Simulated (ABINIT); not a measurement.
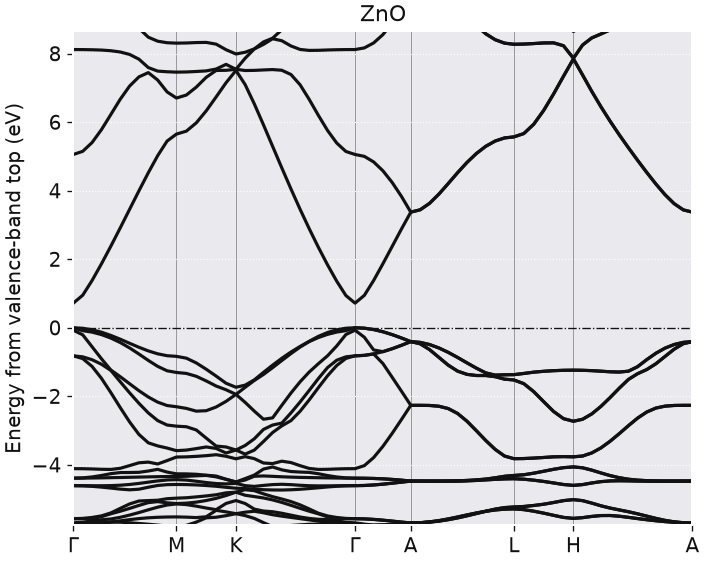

Band structure of wurtzite ZnO, space group P6_3mc, 4 atoms in the cell (a = 3.249 Å, c = 5.206 Å (hexagonal axes)). Computed with ABINIT 10.8.3 (patched build): LDA, JTH PAW LDA v2.0, no spin polarisation, no spin-orbit coupling, 9×9×5 k mesh, 626 eV cutoff. Energies are counted from the top of the valence band. The path runs straight from each named point to the next.

The material is gapped. The gap along this path is 0.72 eV and direct: both edges lie at Γ. Two bands meet at the valence-band top at Γ: it is doubly degenerate (spin aside). The next level lies only 0.07 eV lower. The top valence band spans 1.7 eV and the lowest conduction band 7.1 eV. The direct gaps are 6.94 eV at L, 0.72 eV at Γ and 3.78 eV at A.

LDA, GGA and most meta-GGA functionals understate gaps. The cell is at −8 GPa in this functional.

Cost: the LDA-PZ band structure behind this (4 atoms in its input) took 2.7 min of wall time on one thread of Arm Neoverse V2. The command was `abinit run.abi > log 2>&1`. The host was shared with other jobs.
